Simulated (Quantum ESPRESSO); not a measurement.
# Energy of C along an even scaling of the cell

System: C (Fd-3m, 2 atoms in the cell).
Method: Kohn-Sham DFT of a periodic cell, rev-vdW-DF2, PseudoDojo 0.4.1 SR PBE standard, no spin polarisation (Quantum ESPRESSO 7.5).

The 7 runs differ only in the geometry, by an even scaling of the cell at fixed fractional positions. The structure derives from an entry of the Crystallography Open Database.

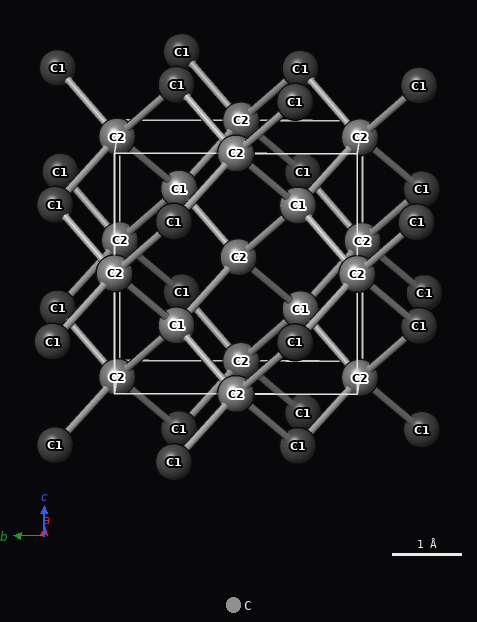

Figure 1. The structure of run 4 (ball-and-stick view of the cell 4 times as large as that of the calculation, set on its symmetry axes, seen at an oblique angle; neighbours outside the cell are drawn fainter; atoms are numbered from 1 in the order of the input).

**Input of run 4**
```
&CONTROL
  calculation = 'scf'
  prefix = 'pwscf'
  outdir = './tmp'
  pseudo_dir = './pseudo'
  tprnfor = .true.
  tstress = .true.
  disk_io = 'nowf'
/
&SYSTEM
  ibrav = 0
  nat = 2
  ntyp = 1
  ecutwfc = 82
  nbnd = 9
  input_dft = 'vdw-df2-b86r'
  occupations = 'smearing'
  smearing = 'fd'
  degauss = 0.00367493
/
&ELECTRONS
  conv_thr = 4d-10
  electron_maxstep = 120
  mixing_beta = 0.5
/
ATOMIC_SPECIES
C     12.0110 C.upf
CELL_PARAMETERS angstrom
   0.0000000000    1.7833700000    1.7833700000
   1.7833700000    0.0000000000    1.7833700000
   1.7833700000    1.7833700000    0.0000000000
ATOMIC_POSITIONS crystal
C      0.7500000000    0.7500000000    0.7500000000
C      0.5000000000    0.5000000000    0.5000000000
K_POINTS automatic
13 13 13 0 0 0
```

Command:
```bash
OMP_NUM_THREADS=1 pw.x -in pw.in > pw.out
```

Run 5 differs from it as follows:
```diff
-   0.0000000000    1.7833700000    1.7833700000
-   1.7833700000    0.0000000000    1.7833700000
-   1.7833700000    1.7833700000    0.0000000000
+   0.0000000000    1.7951807415    1.7951807415
+   1.7951807415    0.0000000000    1.7951807415
+   1.7951807415    1.7951807415    0.0000000000
```

**Results, with one run withheld**

```csv
run,volume per atom (Å³),"free energy per atom, from the lowest run given (meV)",pressure (GPa),gap on the mesh (eV)
1,5.332,36.05,32.78,4.34
2,5.445,16.71,21.60,4.29
3,5.558,4.91,11.43,4.24
4,5.672,0.00,2.17,4.19
5,5.785,?,?,?
6,5.899,8.40,−13.95,4.10
7,6.012,20.65,−20.95,4.05
```

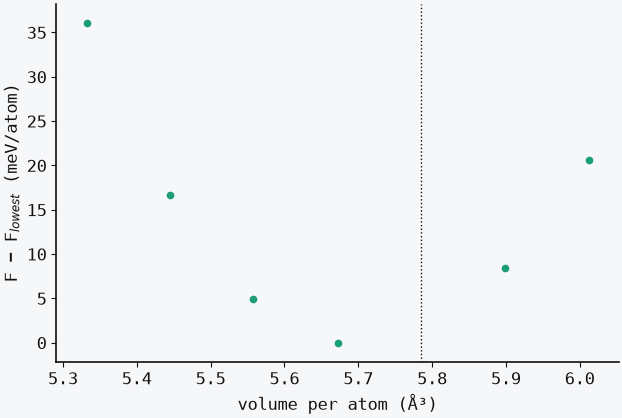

Figure 2. Free energy per atom of the runs given; the dotted line marks run 5.

What should run 5 give?

A cubic polynomial in V^(−2/3) (the Birch–Murnaghan form), fitted to the 6 runs given, misses them by at most 0.03 meV per atom. With x = V^(−2/3) − 0.31544 Å⁻², it reads F = 0.56355 + 760.27 x + 1.7664e+05 x² − 67062 x³ (meV per atom). At run 5 it gives 1.32 meV per atom, and the run itself gives 1.35. The slope of the fit gives a pressure −dF/dV of −6.06 GPa there, and the run prints −6.27 GPa. The two needn't agree exactly: the fit is approximate, and the printed stress is taken on a finite basis. The fit has its minimum at 5.703 Å³ per atom, where V d²F/dV² gives 434 GPa: the bulk modulus at this level, since symmetry fixes the shape and the positions. The gap on the mesh goes, without turning, from 4.34 eV in run 1 to 4.05 eV in run 7; run 5 has 4.14 eV. These are gaps of this functional on this mesh, which can miss the band edges; they aren't the measured gap.

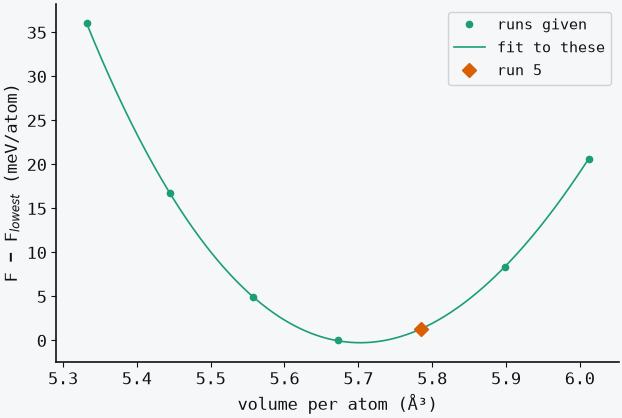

Figure 3. The fit and the withheld run.

**Some lines of the output (run 5)**
```
[...]
     unit-cell volume          =      78.0820 (a.u.)^3
     number of k points=    84  Fermi-Dirac smearing, width (Ry)=  0.0037
     total energy              =     -24.12705395 Ry
     total energy              =     -24.12518749 Ry
     total energy              =     -24.12682609 Ry
     total energy              =     -24.12685256 Ry
     total energy              =     -24.12685559 Ry
     total energy              =     -24.12685505 Ry
     total energy              =     -24.12685515 Ry
     the Fermi energy is    15.0064 ev
!    total energy              =     -24.12685515 Ry
     The total energy is F=E-TS. E is the sum of the following terms:
     Computing stress (Cartesian axis) and pressure
          total   stress  (Ry/bohr**3)                   (kbar)     P=      -62.70
```

Notes: Further notes kept with the run: potentials made for another functional. Points of doubt noted for this run: potentials made for another functional.

Time and hardware: 7 timed runs behind this (rev-vdW-DF2 single point; inputs of 2 atoms) needed 68 to 73 s of wall time each (median 70 s), on one thread of Arm Neoverse V1. The hosts were shared, so the times are rough.
